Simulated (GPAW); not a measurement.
# MoW (Cmmm) in GPAW: a series of runs

The runs below take MoW through relaxation of cell and atoms, with PBEsol+D3(BJ), PBEsol+D3(BJ)+ATM, PBEsol+D4.

All numbers are computed with GPAW 26.7.0; they aren't measurements. Logs are shortened: lines on timing, memory, paths and dates and some standing lists are left out, and cuts for length are marked. The log counts tension as positive stress, the text compression.

## (1) The structure

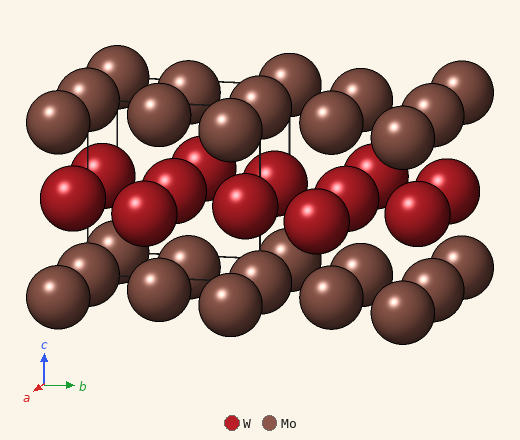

The structure, seen slightly off an axis (tungsten red, molybdenum brown).

The cell comes from a database or a generator and needn't be the stable form of this composition.

## (2) Relaxation of cell and atoms, PBEsol+D3(BJ)

run.py

```python
from ase import Atoms
from ase.calculators.mixing import SumCalculator
from ase.filters import FrechetCellFilter
from ase.io import write
from ase.optimize import BFGS
from dftd3.ase import DFTD3
from gpaw import GPAW, PW, setup_paths

setup_paths.insert(0, '.')

atoms = Atoms(['W', 'Mo'],
              cell=[[1.5792827, -2.23429939, 0.0],
                    [1.5792827, 2.23429939, 0.0],
                    [0.0, 0.0, 4.48659404]],
              scaled_positions=[[0.5, 0.5, 0.5],
                                [0.0, 0.0, 0.0]],
              pbc=True)

calc = GPAW(mode=PW(600),
            xc='PBEsol',
            kpts={'size': (8, 8, 5), 'gamma': True},
            occupations={'name': 'fermi-dirac', 'width': 0.05},
            nbands=27,
            convergence={'density': 1e-05, 'forces': 0.0001},
            maxiter=150,
            txt='gpaw.txt')
atoms.calc = SumCalculator([calc, DFTD3(method='pbesol', damping='d3bj')])
opt = BFGS(FrechetCellFilter(atoms), trajectory='relax.traj', logfile='-')
done = opt.run(fmax=0.02, steps=60)
calc.write('gs.gpw')
write('result.traj', atoms)
print('Converged:', done)
print('Cell:', atoms.cell.cellpar().round(4))
print('Volume:', round(atoms.get_volume(), 4))
print(atoms.get_scaled_positions().round(5))
```

Potentials or basis: PAW data sets generated in the run's folder for this functional, pw.

The run is started by

```
> gpaw-setup -f PBEsol Mo W
> OMP_NUM_THREADS=1 python run.py
```

gpaw.txt:

```text
__  _  _
 | _ |_)|_||  |
 |__||  | ||/\| - 26.7.0

Input parameters:
  mode=PW(ecut=600.0),
  convergence={'density': 1e-05, 'forces': 0.0001},
  kpts=MonkhorstPack(size=(8, 8, 5), gamma=True),
  maxiter=150,
  nbands=27,
  occupations=Occupations(name='fermi-dirac', width=0.05),
  xc=XC(name='PBEsol')

Diagonalizing LCAO Hamiltonian
Converting LCAO to pw mode

           W

       Mo

Atoms  # Å, Bohr magnetons
|   | symbol |        x |        y |        z |    initial magnetic moments |
|---|--------|----------|----------|----------|-----------------------------|
| 0 |      W | 1.579283 | 0.000000 | 2.243297 | ( 0.0000,  0.0000,  0.0000) |
| 1 |     Mo | 0.000000 | 0.000000 | 0.000000 | ( 0.0000,  0.0000,  0.0000) |

Unit cell  # Å
| periodic |        x |         y |        z |  lengths |     angles |
|----------|----------|-----------|----------|----------|------------|
|      yes | 1.579283 | -2.234299 | 0.000000 | 2.736097 |  90.000000 |
|      yes | 1.579283 |  2.234299 | 0.000000 | 2.736097 |  90.000000 |
|      yes | 0.000000 |  0.000000 | 4.486594 | 4.486594 | 109.491928 |

Number of symmetries: 8
Symmetry operations  # r_c * U_cc + t_c -> r_c
|   | kind |            matrix            |
|---|------|------------------------------|
| 0 |  E   |  1, 0, 0,  0, 1, 0,  0, 0, 1 |
| 1 |  σ   |  1, 0, 0,  0, 1, 0,  0, 0,-1 |
| 2 |  σ   |  0, 1, 0,  1, 0, 0,  0, 0, 1 |
| 3 |  C2  |  0, 1, 0,  1, 0, 0,  0, 0,-1 |
| 4 |  σ   |  0,-1, 0, -1, 0, 0,  0, 0, 1 |
| 5 |  C2  |  0,-1, 0, -1, 0, 0,  0, 0,-1 |
| 6 |  C2  | -1, 0, 0,  0,-1, 0,  0, 0, 1 |
| 7 |  i   | -1, 0, 0,  0,-1, 0,  0, 0,-1 |

BZ-sampling:
  Number of BZ points: 320
  Number of IBZ points: 63
[... 169 lines left out ...]
|          6 |       -20.976 |     2.000 |
|          7 |       -20.786 |     2.000 |
|          8 |         5.265 |     2.000 |
|          9 |         8.257 |     2.000 |
|         10 |        10.417 |     2.000 |
|         11 |        12.522 |     2.000 |
[... 8 lines left out ...]
|         20 |        25.048 |     0.000 |
|         21 |        25.736 |     0.000 |
|        ... |               |           |
|         26 |        36.542 |     0.000 |

No gap
No difference between direct/indirect transitions

Stress tensor  # eV/Ang^3
|        x |        y |        z |
|----------|----------|----------|
| 0.036005 | 0.000000 | 0.000000 |
| 0.000000 | 0.027365 | 0.000000 |
| 0.000000 | 0.000000 | 0.047319 |

Forces  # eV/Ang
|       x |       y |       z |
|---------|---------|---------|
| 0.00000 | 0.00000 | 0.00000 |  # W    0
| 0.00000 | 0.00000 | 0.00000 |  # Mo   1

Interpolating wave functions to new cell

           W

       Mo

Atoms  # Å, Bohr magnetons
|   | symbol |        x |         y |        z |    initial magnetic moments |
|---|--------|----------|-----------|----------|-----------------------------|
| 0 |      W | 1.564764 | -0.000000 | 2.219830 | ( 0.0000,  0.0000,  0.0000) |
| 1 |     Mo | 0.000000 | -0.000000 | 0.000000 | ( 0.0000,  0.0000,  0.0000) |
[... 211 lines left out ...]
No gap
No difference between direct/indirect transitions

Stress tensor  # eV/Ang^3
|         x |         y |         z |
|-----------|-----------|-----------|
| -0.016631 |  0.000000 |  0.000000 |
|  0.000000 | -0.021620 |  0.000000 |
|  0.000000 |  0.000000 | -0.003821 |

Forces  # eV/Ang
|        x |       y |       z |
|----------|---------|---------|
|  0.00000 | 0.00000 | 0.00000 |  # W    0
| -0.00000 | 0.00000 | 0.00000 |  # Mo   1

Interpolating wave functions to new cell

           W

       Mo

Atoms  # Å, Bohr magnetons
|   | symbol |        x |         y |        z |    initial magnetic moments |
|---|--------|----------|-----------|----------|-----------------------------|
| 0 |      W | 1.555486 | -0.000000 | 2.201395 | ( 0.0000,  0.0000,  0.0000) |
| 1 |     Mo | 0.000000 |  0.000000 | 0.000000 | ( 0.0000,  0.0000,  0.0000) |

Unit cell  # Å
| periodic |         x |         y |         z |  lengths |     angles |
|----------|-----------|-----------|-----------|----------|------------|
|      yes |  1.555486 | -2.204841 | -0.000000 | 2.698307 |  90.000000 |
|      yes |  1.555486 |  2.204841 |  0.000000 | 2.698307 |  90.000000 |
|      yes | -0.000000 | -0.000000 |  4.402790 | 4.402790 | 109.595104 |
[... 222 lines left out ...]
           W

       Mo

Atoms  # Å, Bohr magnetons
|   | symbol |        x |         y |        z |    initial magnetic moments |
|---|--------|----------|-----------|----------|-----------------------------|
| 0 |      W | 1.556357 | -0.000000 | 2.200019 | ( 0.0000,  0.0000,  0.0000) |
| 1 |     Mo | 0.000000 |  0.000000 | 0.000000 | ( 0.0000,  0.0000,  0.0000) |

Unit cell  # Å
| periodic |         x |         y |        z |  lengths |     angles |
|----------|-----------|-----------|----------|----------|------------|
|      yes |  1.556357 | -2.206497 | 0.000000 | 2.700162 |  90.000000 |
|      yes |  1.556357 |  2.206497 | 0.000000 | 2.700162 |  90.000000 |
|      yes | -0.000000 | -0.000000 | 4.400038 | 4.400038 | 109.605395 |

Number of symmetries: 8
Symmetry operations  # r_c * U_cc + t_c -> r_c
|   | kind |            matrix            |
|---|------|------------------------------|
| 0 |  E   |  1, 0, 0,  0, 1, 0,  0, 0, 1 |
| 1 |  σ   |  1, 0, 0,  0, 1, 0,  0, 0,-1 |
| 2 |  σ   |  0, 1, 0,  1, 0, 0,  0, 0, 1 |
| 3 |  C2  |  0, 1, 0,  1, 0, 0,  0, 0,-1 |
| 4 |  σ   |  0,-1, 0, -1, 0, 0,  0, 0, 1 |
| 5 |  C2  |  0,-1, 0, -1, 0, 0,  0, 0,-1 |
| 6 |  C2  | -1, 0, 0,  0,-1, 0,  0, 0, 1 |
| 7 |  i   | -1, 0, 0,  0,-1, 0,  0, 0,-1 |

BZ-sampling:
  Number of BZ points: 320
  Number of IBZ points: 63
[... 422 lines left out ...]
No gap
No difference between direct/indirect transitions

Stress tensor  # eV/Ang^3
|         x |         y |         z |
|-----------|-----------|-----------|
| -0.049662 |  0.000000 |  0.000000 |
|  0.000000 | -0.049748 |  0.000000 |
|  0.000000 |  0.000000 | -0.048784 |

Forces  # eV/Ang
|        x |       y |       z |
|----------|---------|---------|
| -0.00000 | 0.00000 | 0.00000 |  # W    0
|  0.00000 | 0.00000 | 0.00000 |  # Mo   1

# Writing to gs.gpw (mode='')
```

stdout:

```text
Step          Energy          fmax
BFGS:    0      -25.947804        1.472273
BFGS:    1      -25.999665        0.684867
BFGS:    2      -26.009709        0.111960
BFGS:    3      -26.010017        0.087116
BFGS:    4      -26.010592        0.019541
Converged: True
Cell: [  2.7067   2.7067   4.3837  90.      90.     109.6544]
Volume: 30.2446
[[0.5 0.5 0.5]
 [0.  0.  0. ]]
```

It took 58 s on 1 thread of AMD EPYC 9R45 (Zen 5), shared host; peak memory 0.27 GiB.

What came out:

| Property | Result |
| --- | --- |
| Free energy | -26.0148 eV |
| Relaxed volume | 15.12 Å³/atom |
| Relaxed cell | a = 2.707 Å, b = 2.707 Å, c = 4.384 Å, α = 90.00°, β = 90.00°, γ = 109.65° |
| Space group after relaxing (to 0.05 Å) | Cmmm (No. 65) |
| Energy gained by relaxing | 31.4 meV/atom |
| Ionic steps | 5 |
| Pressure after relaxing | -0.1 GPa |
| Band gap on the k mesh | none (metal or under the smearing width) |
| Dispersion energy per atom | -0.754 eV |

The path:
| step | energy change (eV) | largest force (eV/Å) | pressure (GPa) | volume (Å³) |
| --- | --- | --- | --- | --- |
| 1 | 0.0000 | 0.0000 | -13.23 | 31.66 |
| 2 | -0.0519 | 0.0000 | -5.49 | 30.79 |
| 3 | -0.0619 | 0.0000 | 0.39 | 30.20 |
| 4 | -0.0622 | 0.0000 | 0.16 | 30.22 |
| 5 | -0.0628 | 0.0000 | -0.11 | 30.24 |

Final structure:
```cif
data_structure
_symmetry_space_group_name_H-M 'P 1'
_symmetry_Int_Tables_number 1
_cell_length_a 2.7067
_cell_length_b 2.7067
_cell_length_c 4.3837
_cell_angle_alpha 90.000
_cell_angle_beta 90.000
_cell_angle_gamma 109.654
_cell_volume 30.24
loop_
_atom_site_label
_atom_site_type_symbol
_atom_site_fract_x
_atom_site_fract_y
_atom_site_fract_z
_atom_site_occupancy
W1 W 0.50000 0.50000 0.50000 1
Mo1 Mo 0.00000 0.00000 0.00000 1
```

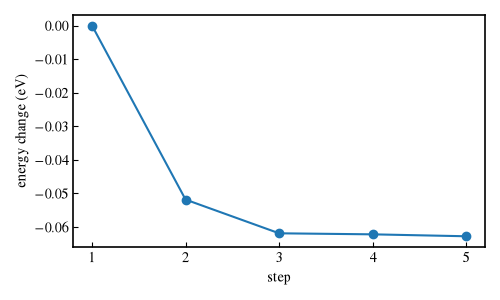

Energy along the run.

Caveat: later steps reuse the first step's grids; pairwise dispersion overbinds metals, which lowers pressure and volume. Spin-orbit coupling is left out, which matters for the levels of W.

## (3) Relaxation of cell and atoms, PBEsol+D3(BJ)+ATM

Changes to run.py since step 2:

```diff
@@ -26,3 +26,3 @@
             txt='gpaw.txt')
-atoms.calc = SumCalculator([calc, DFTD3(method='pbesol', damping='d3bj')])
+atoms.calc = SumCalculator([calc, DFTD3(damping='d3bj', params_tweaks=dict(method='pbesol', atm=True))])
 opt = BFGS(FrechetCellFilter(atoms), trajectory='relax.traj', logfile='-')
```

Potentials or basis: PAW data sets generated in the run's folder for this functional, pw.

The run is started by

```
> gpaw-setup -f PBEsol Mo W
> OMP_NUM_THREADS=1 python run.py
```

Run time: 59 s. Hardware: 1 thread of AMD EPYC 9R45 (Zen 5), shared host; peak memory 0.27 GiB.

Results (log left out):

| Property | Result |
| --- | --- |
| Free energy | -25.8470 eV |
| Relaxed volume | 15.20 Å³/atom |
| Relaxed cell | a = 2.712 Å, b = 2.712 Å, c = 4.391 Å, α = 90.00°, β = 90.00°, γ = 109.67° |
| Space group after relaxing (to 0.05 Å) | Cmmm (No. 65) |
| Energy gained by relaxing | 24.5 meV/atom |
| Ionic steps | 5 |
| Pressure after relaxing | 0.0 GPa |
| Band gap on the k mesh | none (metal or under the smearing width) |
| Dispersion energy per atom | -0.667 eV |

Stress tensor (GPa, compression positive):
```
 0.00  0.00  0.00
 0.00  0.02  0.00
 0.00  0.00 -0.07
```

Step by step:
| step | energy change (eV) | largest force (eV/Å) | pressure (GPa) | volume (Å³) |
| --- | --- | --- | --- | --- |
| 1 | 0.0000 | 0.0000 | -11.70 | 31.66 |
| 2 | -0.0404 | 0.0000 | -4.79 | 30.89 |
| 3 | -0.0481 | 0.0000 | 0.33 | 30.37 |
| 4 | -0.0484 | 0.0000 | 0.18 | 30.39 |
| 5 | -0.0490 | 0.0000 | -0.02 | 30.40 |

Final structure:
```
CELL_PARAMETERS angstrom
1.56174 -2.21689 0.00000
1.56174 2.21689 0.00000
0.00000 0.00000 4.39088
ATOMIC_POSITIONS crystal
W 0.50000 0.50000 0.50000
Mo 0.00000 0.00000 0.00000
```

Levels at points of the mesh, in eV from the Fermi level:
```csv
k point,band 11,band 12,band 13,band 14,band 15,band 16,band 17,band 18
"(0.00, 0.00, 0.00)",-3.53,-1.39,-1.28,-1.19,1.43,1.74,1.83,2.37
"(0.50, 0.00, 0.00)",-3.14,-3.09,-2.04,-1.86,1.26,2.00,2.56,3.36
"(0.50, 0.50, 0.00)",-5.72,-3.60,1.27,2.08,2.92,4.37,4.83,4.94
```

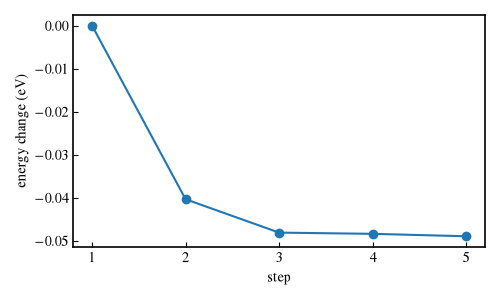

Energy along the run.

Caveat: later steps reuse the first step's grids; pairwise dispersion overbinds metals, which lowers pressure and volume. Spin-orbit coupling is left out, which matters for the levels of W.

## (4) Relaxation of cell and atoms, PBEsol+D4

Changes to run.py since step 3:

```diff
@@ -5,3 +5,3 @@
 from ase.optimize import BFGS
-from dftd3.ase import DFTD3
+from dftd4.ase import DFTD4
 from gpaw import GPAW, PW, setup_paths
@@ -26,3 +26,3 @@
             txt='gpaw.txt')
-atoms.calc = SumCalculator([calc, DFTD3(damping='d3bj', params_tweaks=dict(method='pbesol', atm=True))])
+atoms.calc = SumCalculator([calc, DFTD4(method='pbesol')])
 opt = BFGS(FrechetCellFilter(atoms), trajectory='relax.traj', logfile='-')
```

Potentials or basis: PAW data sets generated in the run's folder for this functional, pw.

The run is started by

```
> gpaw-setup -f PBEsol Mo W
> OMP_NUM_THREADS=1 python run.py
```

gpaw.txt:

```text
__  _  _
 | _ |_)|_||  |
 |__||  | ||/\| - 26.7.0

Input parameters:
  mode=PW(ecut=600.0),
  convergence={'density': 1e-05, 'forces': 0.0001},
  kpts=MonkhorstPack(size=(8, 8, 5), gamma=True),
  maxiter=150,
  nbands=27,
  occupations=Occupations(name='fermi-dirac', width=0.05),
  xc=XC(name='PBEsol')

Diagonalizing LCAO Hamiltonian
Converting LCAO to pw mode

           W

       Mo

Atoms  # Å, Bohr magnetons
|   | symbol |        x |        y |        z |    initial magnetic moments |
|---|--------|----------|----------|----------|-----------------------------|
| 0 |      W | 1.579283 | 0.000000 | 2.243297 | ( 0.0000,  0.0000,  0.0000) |
| 1 |     Mo | 0.000000 | 0.000000 | 0.000000 | ( 0.0000,  0.0000,  0.0000) |

Unit cell  # Å
| periodic |        x |         y |        z |  lengths |     angles |
|----------|----------|-----------|----------|----------|------------|
|      yes | 1.579283 | -2.234299 | 0.000000 | 2.736097 |  90.000000 |
|      yes | 1.579283 |  2.234299 | 0.000000 | 2.736097 |  90.000000 |
|      yes | 0.000000 |  0.000000 | 4.486594 | 4.486594 | 109.491928 |

Number of symmetries: 8
Symmetry operations  # r_c * U_cc + t_c -> r_c
|   | kind |            matrix            |
|---|------|------------------------------|
| 0 |  E   |  1, 0, 0,  0, 1, 0,  0, 0, 1 |
[... 686 lines left out ...]
|        x |       y |       z |
|----------|---------|---------|
| -0.00000 | 0.00000 | 0.00000 |  # W    0
| -0.00000 | 0.00000 | 0.00000 |  # Mo   1

Interpolating wave functions to new cell

           W

       Mo

Atoms  # Å, Bohr magnetons
|   | symbol |        x |         y |        z |    initial magnetic moments |
|---|--------|----------|-----------|----------|-----------------------------|
| 0 |      W | 1.562836 |  0.000000 | 2.208973 | ( 0.0000,  0.0000,  0.0000) |
| 1 |     Mo | 0.000000 | -0.000000 | 0.000000 | ( 0.0000,  0.0000,  0.0000) |

Unit cell  # Å
| periodic |         x |         y |         z |  lengths |     angles |
|----------|-----------|-----------|-----------|----------|------------|
|      yes |  1.562836 | -2.216276 | -0.000000 | 2.711888 |  90.000000 |
|      yes |  1.562836 |  2.216276 |  0.000000 | 2.711888 |  90.000000 |
|      yes | -0.000000 |  0.000000 |  4.417946 | 4.417946 | 109.619864 |
[... 223 lines left out ...]
       Mo

Atoms  # Å, Bohr magnetons
|   | symbol |        x |         y |         z |    initial magnetic moments |
|---|--------|----------|-----------|-----------|-----------------------------|
| 0 |      W | 1.565450 |  0.000000 |  2.199836 | ( 0.0000,  0.0000,  0.0000) |
| 1 |     Mo | 0.000000 | -0.000000 | -0.000000 | ( 0.0000,  0.0000,  0.0000) |

Unit cell  # Å
| periodic |        x |         y |         z |  lengths |     angles |
|----------|----------|-----------|-----------|----------|------------|
|      yes | 1.565450 | -2.223309 |  0.000000 | 2.719143 |  90.000000 |
|      yes | 1.565450 |  2.223309 | -0.000000 | 2.719143 |  90.000000 |
|      yes | 0.000000 | -0.000000 |  4.399671 | 4.399671 | 109.700630 |

Number of symmetries: 8
Symmetry operations  # r_c * U_cc + t_c -> r_c
|   | kind |            matrix            |
|---|------|------------------------------|
| 0 |  E   |  1, 0, 0,  0, 1, 0,  0, 0, 1 |
| 1 |  σ   |  1, 0, 0,  0, 1, 0,  0, 0,-1 |
| 2 |  σ   |  0, 1, 0,  1, 0, 0,  0, 0, 1 |
| 3 |  C2  |  0, 1, 0,  1, 0, 0,  0, 0,-1 |
| 4 |  σ   |  0,-1, 0, -1, 0, 0,  0, 0, 1 |
| 5 |  C2  |  0,-1, 0, -1, 0, 0,  0, 0,-1 |
| 6 |  C2  | -1, 0, 0,  0,-1, 0,  0, 0, 1 |
| 7 |  i   | -1, 0, 0,  0,-1, 0,  0, 0,-1 |
[... 200 lines left out ...]
Forces  # eV/Ang
|       x |       y |       z |
|---------|---------|---------|
| 0.00000 | 0.00000 | 0.00000 |  # W    0
| 0.00000 | 0.00000 | 0.00000 |  # Mo   1

# Writing to gs.gpw (mode='')
```

Run time: 60 s. Hardware: 1 thread of AMD EPYC 9R45 (Zen 5), shared host; peak memory 0.26 GiB.

Results:

- Free energy: -25.3280 eV
- Relaxed volume: 15.31 Å³/atom
- Relaxed cell: a = 2.719 Å, b = 2.719 Å, c = 4.400 Å, α = 90.00°, β = 90.00°, γ = 109.70°
- Space group after relaxing (to 0.05 Å): Cmmm (No. 65)
- Energy gained by relaxing: 16.7 meV/atom
- Ionic steps: 5
- Pressure after relaxing: 0.0 GPa
- Band gap on the k mesh: none (metal or under the smearing width)
- Dispersion energy per atom: -0.404 eV

The path:
```
step  energy change (eV)  largest force (eV/Å)  pressure (GPa)  volume (Å³)
   1              0.0000                0.0000           -9.54        31.66
   2             -0.0270                0.0000           -3.89        31.03
   3             -0.0325                0.0000            0.28        30.60
   4             -0.0328                0.0000            0.24        30.60
   5             -0.0334                0.0000            0.02        30.63
```

Final structure:
```cif
data_structure
_symmetry_space_group_name_H-M 'P 1'
_symmetry_Int_Tables_number 1
_cell_length_a 2.7191
_cell_length_b 2.7191
_cell_length_c 4.3997
_cell_angle_alpha 90.000
_cell_angle_beta 90.000
_cell_angle_gamma 109.701
_cell_volume 30.63
loop_
_atom_site_label
_atom_site_type_symbol
_atom_site_fract_x
_atom_site_fract_y
_atom_site_fract_z
_atom_site_occupancy
W1 W 0.50000 0.50000 0.50000 1
Mo1 Mo 0.00000 0.00000 0.00000 1
```

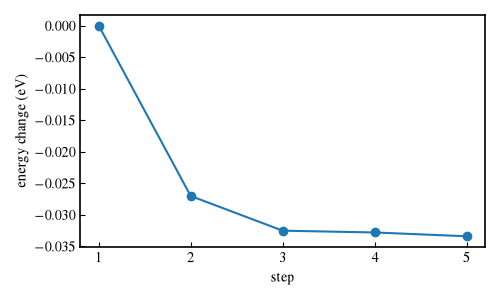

Energy along the run.

Caveat: later steps reuse the first step's grids; pairwise dispersion overbinds metals, which lowers pressure and volume. The run has no spin-orbit coupling, so splittings on W are missing.

## (5) Summary

| level | gap on the mesh (eV) | pressure (GPa) | relaxed volume (Å³/atom) |
| --- | --- | --- | --- |
| PBEsol+D3(BJ) | none | -0.1 | 15.12 |
| PBEsol+D3(BJ)+ATM | none | 0.0 | 15.20 |
| PBEsol+D4 | none | 0.0 | 15.31 |

Alike in all rows: task relaxation of cell and atoms; potentials or basis PAW data sets generated in the run's folder for this functional, pw; no spin polarisation; cell relaxed; k mesh 8 × 8 × 5; cutoff (eV) 600; smearing fermi-dirac 0.05 eV.

Caveats: later steps reuse the first step's grids; pairwise dispersion overbinds metals, which lowers pressure and volume.

Total energies depend on the potentials used, so only differences within one code and one set of settings carry meaning.
